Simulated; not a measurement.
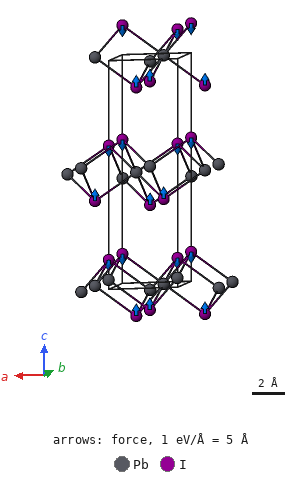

Starting geometry of solid PbI$_{2}$ (built on the database structure type) with the computed forces as blue arrows. A ball-and-stick model of the cell of the calculation, seen from a free direction.

The calculation used DFT, PBEsol, plane waves, PAW.

Input
```yaml
crystal:
  lattice:
    - [4.6178429718, 0.0, 0.0]
    - [-2.3089214859, 3.9991693243, 0.0]
    - [0.0, 0.0, 14.55122959]
  atoms:
    - { symbol: Pb, position: [0.66666667, 0.33333333, 0.50010071] }
    - { symbol: Pb, position: [0.33333333, 0.66666667, 0.00010071] }
    - { symbol: I, position: [0.66666667, 0.33333333, 0.87135195] }
    - { symbol: I, position: [0.0, 0.0, 0.12854834] }
    - { symbol: I, position: [0.0, 0.0, 0.62854834] }
    - { symbol: I, position: [0.33333333, 0.66666667, 0.37135195] }
kpoints:
  mp_grid: { grid: [6, 6, 2] }
hamiltonian:
  xc: pbesol
scf:
  occupations: { method: fermi_dirac, width: 0.03 }
relax:
  f_tol: 0.01
  cell: {}
  max_steps: 120
output:
  write_density: true
  write_potential: true
  elf: true
  volumetric_format: npy
```

Command:
```bash
dft run input.yaml --threads 2 --pin off --max-ram 20275MiB --backend cpu --events-out ev --progress --plain --runs-dir out
```

> What follows when this structure is relaxed?

It isn't relaxed: the largest force vector, on I atoms, is 0.16 eV/Å. Measured relative to the changing cell, the final displacements run against the starting forces (cosine between the two patterns −1.00). The largest moves relative to the cell, 0.039 Å, are those of I4 and I5. I4 goes along +c. Largest moves by element: I 0.039 Å, Pb 0.001 Å. The volume changes by −5.7 %, with a = b 4.618 → 4.537 Å (−1.7 %), c 14.551 → 14.206 Å (−2.4 %). Among the contacts that change: Pb1–I5 3.256 → 3.216 Å. The space group stays P6_3mc (No. 186). The energy falls by 6.0 meV per atom in 4 accepted moves (5 points after the start). The largest force component goes from 0.16 to 0.0038 eV/Å. Pressure: −0.97 GPa at the start and 0.00 GPa at the end. At 1 point the geometry stayed and the basis and grid were re-selected for the new cell (energy shift of 0.3 meV per atom at most each time).

A run of the PBEsol relaxation behind this (6 atoms in its input) took 32 s of wall time on 2 threads of AMD EPYC 7R13 (Zen 3), with a peak memory of 0.8 GiB. The host was shared, so the time is rough. The program was a development build.
